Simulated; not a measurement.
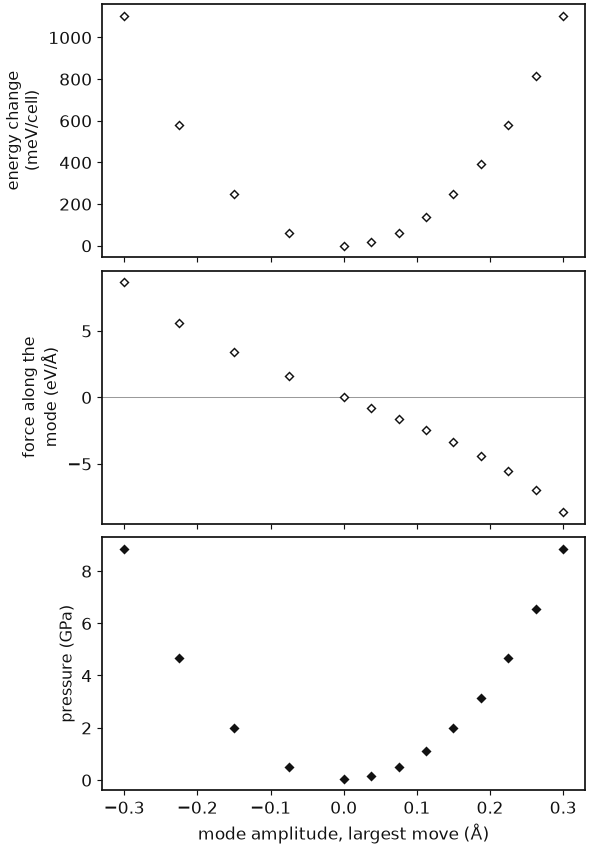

The picture above shows the energy change, force along the mode and pressure against mode amplitude for AlCo, space group Pm-3m (No. 221).

Starting cell:
```xyz
4
Lattice="-2.8226 0.0000 0.0000 0.0000 2.8226 2.8226 0.0000 2.8226 -2.8226" Properties=species:S:1:pos:R:3 pbc="T T T"
Al    0.0000    0.0000    0.0000
Al    0.0000    2.8226    0.0000
Co   -1.4113    1.4113    1.4113
Co   -1.4113    1.4113   -1.4113
```

Displacement pattern for amplitude 1 (x, y, z for each atom, in the order of the cell):
```tsv
atom	x	y	z
Al1	0.00	0.00	-0.83
Al2	0.00	0.00	0.83
Co3	0.00	-1.00	0.00
Co4	0.00	1.00	0.00
```

Calculation: a normal mode of the cell frozen into a crystal at growing amplitude, by plane-wave density functional theory with PAW datasets, free energies less that of the undisturbed cell, pressure positive in compression; scalar-relativistic. Level: PBEsol, no spin polarisation.

| setting | value |
| --- | --- |
| wave cutoff | 420 eV |
| k mesh | 22×16×16 |
| occupations | Gaussian |
| smearing width | 0.15 eV |
| k shift | (0, 0, 0) (mesh steps) |
| start | relaxed |

The points at mode amplitude −0.225, −0.075, 0.15 and 0.3 follow from computed ones by symmetry.

> Is the given structure stable along this path?

Yes: the energy rises on both sides of the starting structure, which is therefore a minimum along this path.

> What does the force along the mode do across the range?

It falls from 8.6 eV/Å at mode amplitude −0.3000 Å to −8.6 eV/Å at 0.3000 Å, and changes sign near 0.000 Å.

Caveats: no spin polarisation, a magnetic state may lie lower.

Cost: 9 of the runs behind this (PBEsol single point; inputs of 4 atoms) needed 20 to 42 s of wall time each (median 35 s), on 2 threads of Intel Xeon Platinum 8259CL (Skylake/Cascade Lake). Launch command: `dft run input.yaml --threads 2 --pin off --max-ram 5120MiB --backend cpu --events-out ev --progress --plain --runs-dir out`. The hosts were shared with other jobs. The program was a development build.
